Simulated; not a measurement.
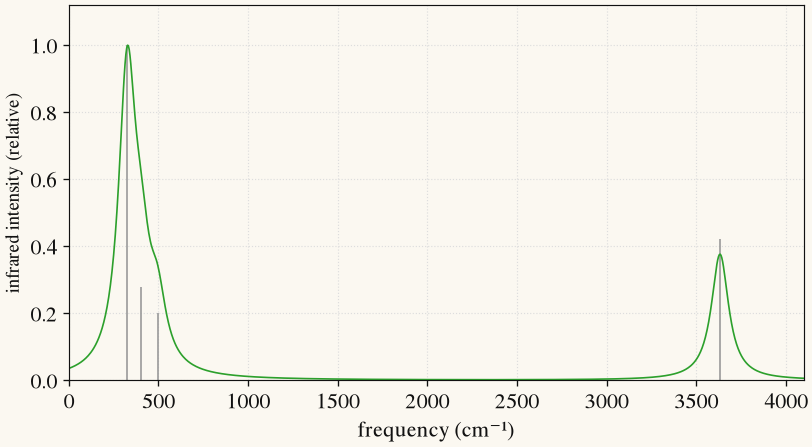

Plotted: infrared spectrum of the zone-centre phonons for MgH₂O₂, space group P-3m1 (No. 164). Lines are broadened by Lorentzians of 120 cm⁻¹ full width; the spectrum is scaled to its strongest line. These are zero-field (TO) frequencies; inactive modes don't show.

Structure:
```
Mg H O
1.0
     3.06930    0.00000    0.00000
    -1.53465    2.65809    0.00000
     0.00000    0.00000    4.35725
Mg H O
1 2 2
Cartesian
  0.0000 0.0000 0.0000
  0.0000 1.7721 2.0091
  1.5346 0.8860 2.3481
  0.0000 1.7721 1.0320
  1.5346 0.8860 3.3252
```

Method: infrared-active and silent optical phonons at the zone centre of an insulator with atoms at rest in the given cell, intensity summed over the level, zero macroscopic field, imaginary frequencies are negative; PAW. Level: LDA, no spin polarisation.

```csv
setting,value
wave cutoff,420 eV
k mesh,9×9×6
occupations,fixed
pressure,3 GPa
```

Which are the strongest infrared lines?

Answer. The strongest infrared line is at 326.5 cm⁻¹, followed by 3633.0 (42 % of it), 405.2 (28 % of it) and 495.7 (20 % of it).

Note: odd k mesh can miss points on the zone edge.

The computed values:

```tsv
frequency (cm⁻¹)	degeneracy	infrared ((D/Å)²/amu)
310.6	2	0
326.5	2	35.7
405.2	2	9.91
491.8	1	0
495.7	1	7.12
953.3	2	0
3548.3	1	0
3633.0	1	15.1
```

Run time: the LDA phonon run behind this took 2.1 min of wall time on one thread of Arm Neoverse N1. Command: `dft run input.yaml --threads 1 --pin off --max-ram 1228MiB --backend cpu --events-out ev --progress --plain --runs-dir out`. The host was shared, so the time is rough. The program was a development build.
